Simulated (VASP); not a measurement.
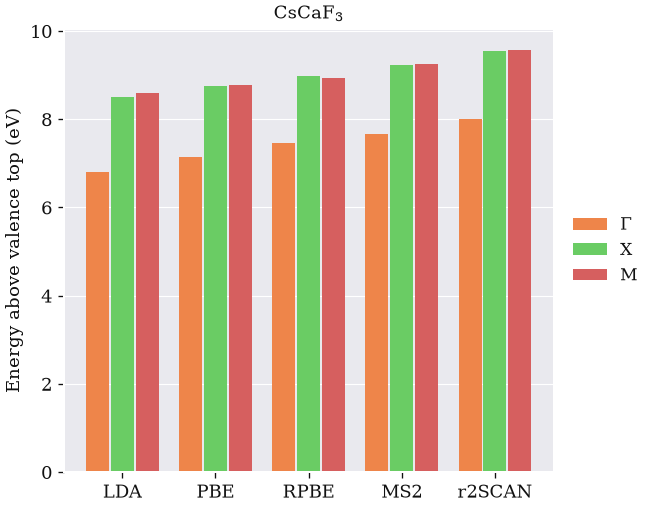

Lowest conduction level at each named k point, counted from the valence-band top at R, by several methods on one cell of cubic perovskite-type CsCaF₃, space group Pm-3m (No. 221), 5 atoms in the cell; cubic a = 4.521 Å. All runs are without spin-orbit coupling and carry no moments.

**Does r2SCAN shift these levels rigidly from PBE?**

The shifts are +0.86 eV at Γ, +0.78 eV at X and +0.79 eV at M, and at points that aren't plotted +0.76 eV (R): over the named points that both runs hold, a spread of 0.10 eV on a mean of 0.80 eV, so one shift describes them well.

**How do the methods rank at Γ?**

From low to high: LDA 6.81, PBE 7.15, RPBE 7.45, MS2 7.66, r2SCAN 8.01 eV.

**Do the methods agree on which of these conduction levels is lowest?**

Yes: all put it at Γ.

```csv
method,program,Γ (eV),X (eV),M (eV)
LDA,VASP,6.81,8.50,8.60
PBE,VASP,7.15,8.76,8.78
RPBE,VASP,7.45,8.99,8.93
MS2,VASP,7.66,9.22,9.24
r2SCAN,VASP,8.01,9.54,9.57
```

Settings. LDA: VASP PAW LDA potentials, release 64 (Cs_sv, Ca_sv, F), 6×6×6 k mesh, 520 eV cutoff, Gaussian smearing of 0.02 eV (VASP 6.6.1). PBE: VASP PAW PBE potentials, release 64 (Cs_sv, Ca_sv, F), 6×6×6 k mesh, 520 eV cutoff, Gaussian smearing of 0.014 eV (VASP 6.6.1). RPBE: VASP PAW PBE potentials, release 64 (Cs_sv, Ca_sv, F), 6×6×6 k mesh, 520 eV cutoff, Fermi-Dirac smearing of 0.05 eV (VASP). MS2: VASP PAW PBE potentials, release 64 (Cs_sv, Ca_sv, F), 6×6×6 k mesh, 520 eV cutoff, Fermi-Dirac smearing of 0.05 eV (VASP). r2SCAN: VASP PAW PBE potentials, release 64 (Cs_sv, Ca_sv, F), 6×6×6 k mesh, 520 eV cutoff, Gaussian smearing of 0.02 eV (VASP).

These are five of the 11 methods that were run on this cell. LDA, GGA and most meta-GGA functionals understate gaps. The cell comes from a database of computed structures, and whether it is the stable form of this composition wasn't checked. RPBE, MS2 and r2SCAN: the PAW data sets were made with another functional.

Wall times with 5 atoms in the input: PBE single point, 31 s on one MPI rank; RPBE band structure, 65 s on one MPI rank; LDA band structure, 2.3 min on 2 MPI ranks; r2SCAN band structure, 7.9 min on 2 MPI ranks; MS2 band structure, 11 min on one MPI rank. They ran on various Intel Xeon processors. Launch command of the longest: `mpirun -np 1 vasp_std > vasp.out`. Each time covers all that its run computed. The hosts were shared, so the times are rough.
